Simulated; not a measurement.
# Calculations on GeSe

**1. Relaxation**

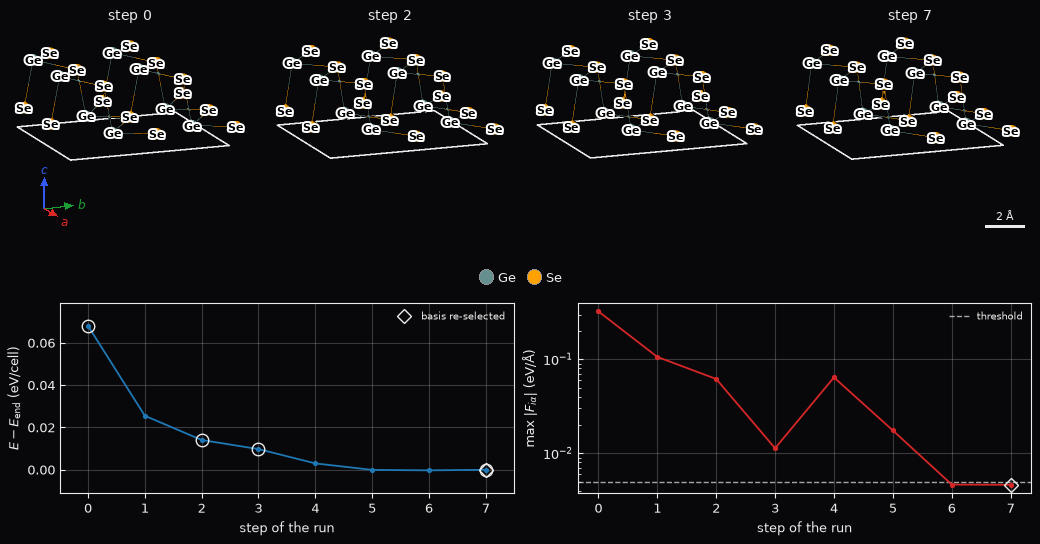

Frames of a relaxation of a slab of composition GeSe (cut from the Pnma phase), marked on the history of the run. A ball-and-stick model of the 2 × 2 repeat of the cell, outlined in the plane, without the vacuum, seen slightly off an axis.

Case: one layer taken out of the bulk.

These are results of an electronic-structure code, DFT PBE+D3(BJ), scalar-relativistic, plane waves, PAW, not measurements. (plane-wave cutoff 420 eV; k-point mesh 8 × 6 × 1; occupations gaussian; smearing width 0.02 eV; no spin polarisation; cell and atoms relaxed; force threshold 0.005 eV/Å; at most 80 steps)

What happens along the run?

After 6 accepted moves (7 points after the start) the energy has fallen by 68.1 meV per cell of the calculation. Largest force component: 0.32 eV/Å at the start, 0.0046 eV/Å at the end. At 1 point the geometry stayed and the basis and grid were re-selected for the new cell (energy shift of 0.3 meV per cell of the calculation at most each time). The largest moves relative to the cell and the layer's centre, 0.19 Å, are those of Ge atoms. Largest moves by element: Ge 0.19 Å, Se 0.17 Å. In the plane the drawn cell goes a 7.753 → 7.925 Å (+2.2 %), b 8.858 → 8.467 Å (−4.4 %). Near-neighbour distances that change, for instance: Ge–Se 2.602 → 2.659 Å, Ge–Se 2.585 → 2.536 Å. Among the angles between lasting bonds that change: Ge–Se–Ge 102.6° → 93.3°, Se–Ge–Se 92.0° → 97.1°. Cost: 2.9 min on 2 threads of Intel(R) Xeon(R) Platinum 8259CL CPU @ 2.50GHz (Skylake/Cascade Lake), on a shared host, peak memory 0.9 GiB. From step 0 to 2: Ge atoms move most (0.19 Å), energy −54.0 meV per cell of the calculation. From step 2 to 3: Ge atoms move most (0.02 Å), energy −4.3 meV per cell of the calculation. From step 3 to 7: Se atoms move most (0.03 Å), energy −9.8 meV per cell of the calculation.

**2. Relaxation**

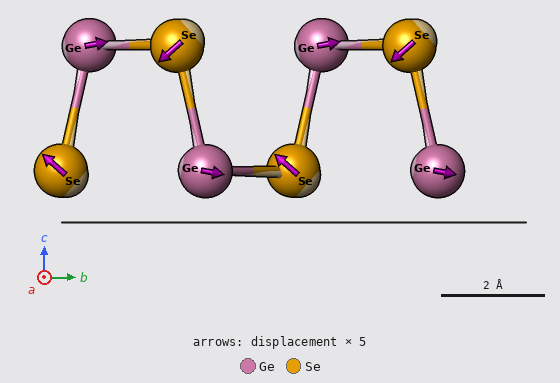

A relaxation of a slab of composition GeSe. The starting structure is drawn faded, the final one solid; purple arrows show the displacements, 5 times their true length.

The picture is a ball-and-stick view of the 2 × 2 repeat of the cell, outlined in the plane, without the vacuum, seen along the a axis.

Case: biaxial strain +0.070, atoms relaxed.

These are results of DFT PBE+D3(BJ), scalar-relativistic, plane waves, PAW, not measurements. Set-up: plane-wave cutoff 420 eV; k-point mesh 8 × 6 × 1; occupations gaussian; smearing width 0.02 eV; no spin polarisation; atoms relaxed in a fixed cell; force threshold 0.01 eV/Å; at most 40 steps.

> Describe the change and its energy.

After 3 accepted moves (4 points after the start) the energy has fallen by 76.7 meV per cell of the calculation. The largest force component goes from 0.3 to 0.0043 eV/Å. 1 step only repeated the SCF at the same geometry. The largest moves relative to the layer's centre, 0.13 Å, are those of Se atoms. By element the largest moves are Se 0.13 Å, Ge 0.10 Å. The lattice vectors keep their values. Among the contacts that change: Ge–Se 2.845 → 2.723 Å, Ge–Se 2.539 → 2.509 Å. Among the angles between lasting bonds that change: Ge–Se–Ge 96.3° → 102.3°, Se–Ge–Se 96.3° → 102.3°, Ge–Se–Ge 93.8° → 98.2°.

**3. A change**

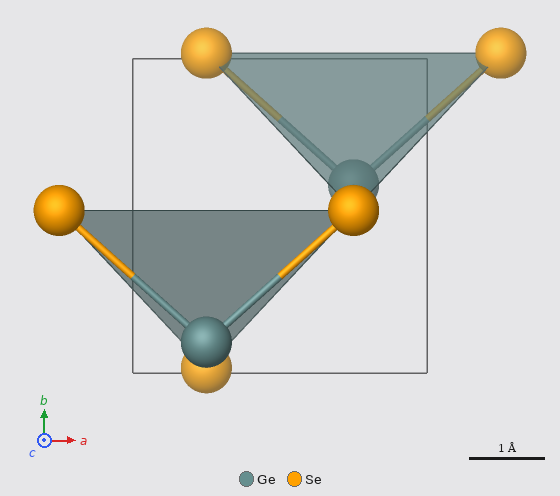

This is a slab of composition GeSe (cut from the Pnma phase). The picture is a polyhedral view of the cell of the calculation, outlined in the plane, without the vacuum, seen along the c axis.

Level of theory: DFT PBE+D3(BJ), scalar-relativistic, plane waves, PAW. Set-up: plane-wave cutoff 420 eV; k-point mesh 8 × 6 × 1; occupations gaussian; smearing width 0.02 eV; no spin polarisation.

Change: The sheet is strained in its plane (biaxially) by −4.0 %. The atoms are relaxed.

**What is the effect?**

It costs 37.4 meV per atom. In the plane the drawn cell goes a 3.963 → 3.804 Å (−4.0 %), b 4.234 → 4.064 Å (−4.0 %). The largest moves relative to the cell and the layer's centre, 0.075 Å, are those of Se atoms. Largest moves by element: Se 0.075 Å, Ge 0.061 Å. Some distances before and after: Ge–Se 3.162 → 2.954 Å, Ge–Se 2.659 → 2.631 Å, Ge–Se 2.536 → 2.547 Å. The space group stays Pmn2_1 (No. 31).

Drawn alike, the variant:

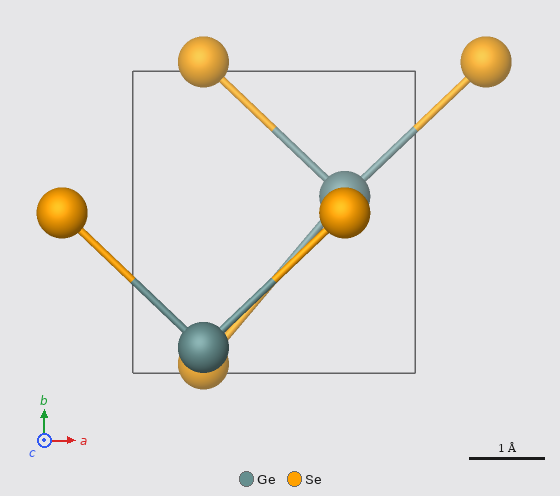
